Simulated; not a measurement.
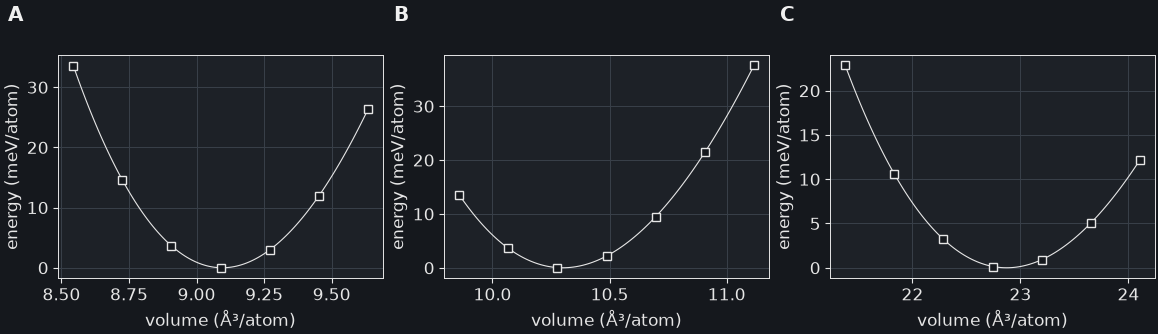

Each panel shows the energy against volume for one of these solids: GaAs, P6_3mc (No. 186); NbB₂, P6/mmm (No. 191); SiC, P6_3mc (No. 186).

Method: plane-wave DFT, no spin polarisation; energies at scaled volumes of the given cell, shape and fractions fixed, counted from the fit's minimum, third-order Birch-Murnaghan fit. Level: BLYP with D4.

> Match the panels to the solids.

A is NbB₂ (energy from 0.00 meV/atom to 33.62 meV/atom, V0 9.095 Å³/atom, B0 290 GPa); B is SiC (energy from 0.04 meV/atom to 37.58 meV/atom, V0 10.3 Å³/atom, B0 212 GPa); C is GaAs (energy from 0.14 meV/atom to 22.86 meV/atom, V0 22.87 Å³/atom, B0 65.3 GPa).

For GaAs, limits of the calculation: the functional was run on potentials made for another functional; the atomic fractions, and in a volume scan the shape, are frozen while scaling, which makes layered, chain and framework solids too stiff.

For NbB₂, limits of the calculation: the functional was run on potentials made for another functional; the atomic fractions, and in a volume scan the shape, are frozen while scaling, which makes layered, chain and framework solids too stiff.

For SiC, limits of the calculation: the functional was run on potentials made for another functional; the atomic fractions, and in a volume scan the shape, are frozen while scaling, which makes layered, chain and framework solids too stiff.

Timing: 3 timed runs behind this (BLYP+D4 equation of state; inputs of 3 to 12 atoms) needed 15 to 39 s of wall time each, on 2 threads of various Arm Neoverse processors. The hosts were shared, and the program was a development build.
